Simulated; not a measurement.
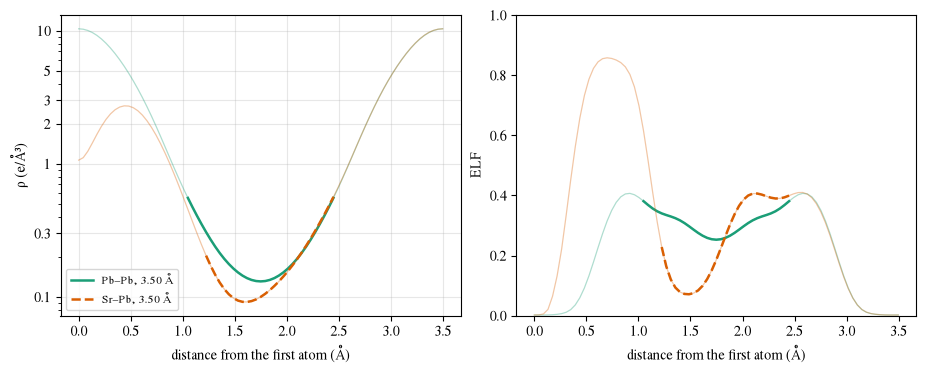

SrPb₃. Valence pseudo-density and ELF along straight lines between neighbouring atoms. Thin, pale parts lie inside the atomic spheres.

Space group Pm-3m.

All numbers below come from DFT PBEsol, scalar-relativistic, plane waves, PAW.

The density is the valence pseudo-density of a PAW calculation; it isn't the true density close to the nuclei.

Q: What can be read from the curves?

A: Pb–Pb (3.50 Å): ρ at the midpoint is about 0.13 e/Å³; the ELF is about 0.25 at the midpoint (no localised pair shows between them).
Sr–Pb (3.50 Å): ρ at the midpoint is about 0.1 e/Å³; the ELF is about 0.20 at the midpoint and 0.05 at its lowest between the atoms (no localised pair shows between them).

The PBEsol cell relaxation behind this (4 atoms in its input) needed 59 s of wall time on one thread of Arm Neoverse V1, with a peak memory of 0.48 GiB. The host was shared with other jobs. The program was a development build.
